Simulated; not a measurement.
The structure in question:

```cif
data_structure
_symmetry_space_group_name_H-M 'P 21/m'
_symmetry_Int_Tables_number 11
_cell_length_a 2.4276
_cell_length_b 3.8198
_cell_length_c 2.4684
_cell_angle_alpha 90.000
_cell_angle_beta 118.798
_cell_angle_gamma 90.000
_cell_volume 20.06
loop_
_atom_site_label
_atom_site_type_symbol
_atom_site_symmetry_multiplicity
_atom_site_Wyckoff_symbol
_atom_site_fract_x
_atom_site_fract_y
_atom_site_fract_z
_atom_site_occupancy
Co1 Co 2 e 0.66667 0.25000 0.33333 1
```

Q: What crystal do these data define?

A: The element is cobalt. Strictly the space group is P2_1/m (No. 11, within 0.01 Å). It is a distorted form of a primitive hexagonal structure, space group P6_3/mmc (No. 194) within 0.25 Å: hexagonal close-packed (Mg type). The cell holds two atoms. Each Co atom is coordinated by twelve Co in an anticuboctahedral arrangement at 2.37 to 2.49 Å. The bonds build a three-dimensional framework.

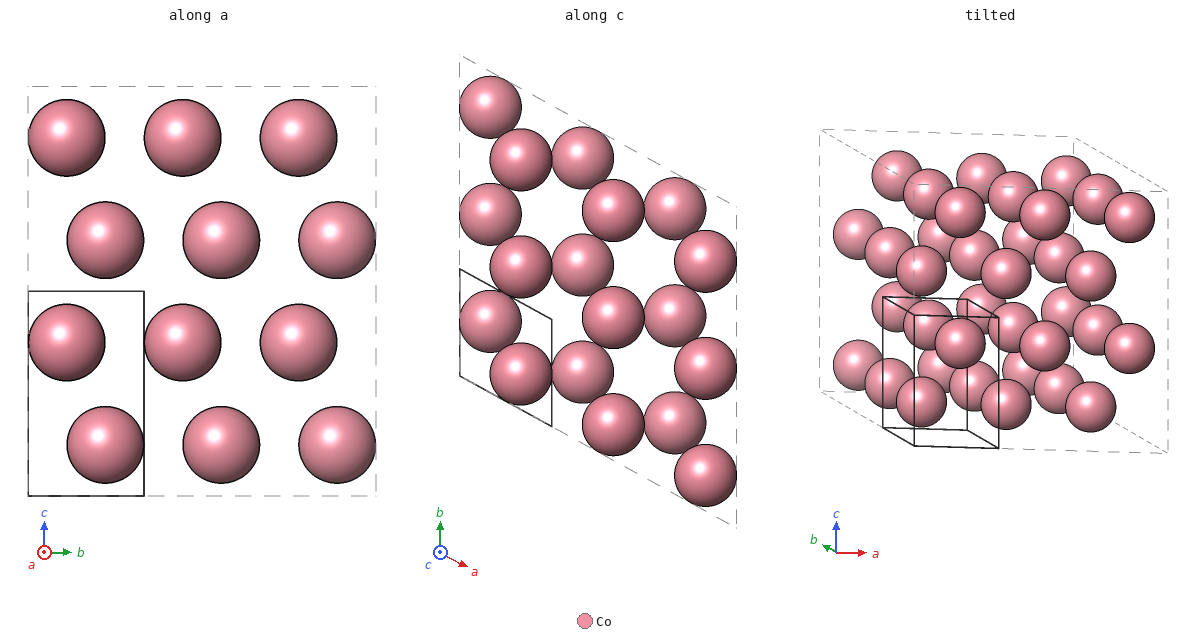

A spheres-only rendering, viewed along the a axis, along the c axis and slightly off an axis. The drawing covers 3×3×2 cells, and the solid lines enclose one unit cell.

The cell started as a structure based on an entry of the Materials Project. The cell was then strained or its atoms displaced on purpose. It was set up as input for a calculation with the program.

Time and hardware: the LDA cell relaxation behind this (2 atoms in its input) lasted 0.02 s of wall time on 8 threads of Intel Xeon 6975P-C (Granite Rapids). The command was `dft run input.yaml --threads 8 --pin off --max-ram 20480MiB --backend cpu --events-out ev --progress --plain --runs-dir out`. The host was shared, and the program was a development build.
